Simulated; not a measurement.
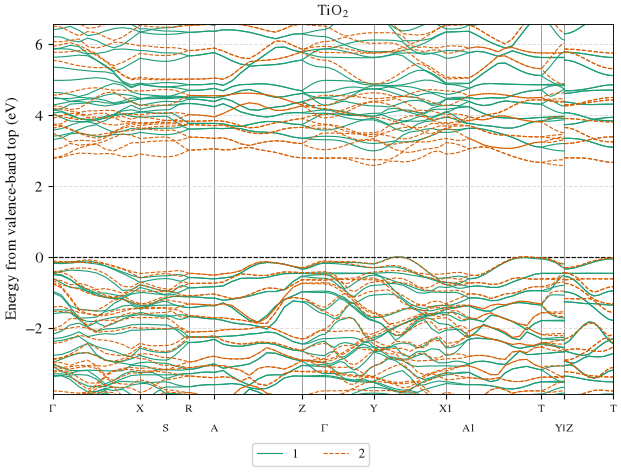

Band structures of TiO$_{2}$, space group Cmcm (No. 63), 12 atoms in the primitive cell (a = 5.02 Å, b = 5.02 Å, c = 10.24 Å, α = 90.00°, β = 90.00°, γ = 145.83°), by two methods on the same cell. Each is counted from its own valence-band top.

Which curve is which? The methods: PBEsol+U (6 eV), BLYP.

1 is PBEsol+U (6 eV); 2 is BLYP. PBEsol+U (6 eV) gives a gap of 2.99 eV along the path and BLYP gives a gap of 2.58 eV along the path.

Settings. PBEsol+U (6 eV): Ti d U = 6 eV, built-in PAW, no spin polarisation, no spin-orbit coupling, 9×9×3 k mesh, 420 eV cutoff, Fermi-Dirac smearing of 0.05 eV. BLYP: built-in PAW, no spin polarisation, no spin-orbit coupling, 9×9×3 k mesh, 420 eV cutoff, Fermi-Dirac smearing of 0.05 eV.

In reduced coordinates of the cell that was run, X is (0.274, 0.274, 0), S is (0, 0.5, 0), R is (0, 0.5, 0.5), A is (0.274, 0.274, 0.5), Z is (0, 0, 0.5), Y is (−0.5, 0.5, 0), X1 is (−0.274, 0.726, 0), A1 is (−0.274, 0.726, 0.5) and T is (−0.5, 0.5, 0.5). Bands are joined in order of energy. The PAW data sets were made with another functional. The usual form of TiO2 is rutile or anatase. LDA, GGA and most meta-GGA functionals understate gaps.

Wall times with 12 atoms in the input: BLYP band structure, 23 s; PBEsol+U band structure, 23 s. They ran on 4 threads of Arm Neoverse V1. Launch command: `dft run input.yaml --threads 4 --pin off --max-ram 11264MiB --backend cpu --events-out ev --progress --plain --runs-dir out`. This isn't a like-for-like benchmark. The hosts were shared, and the program was a development build.
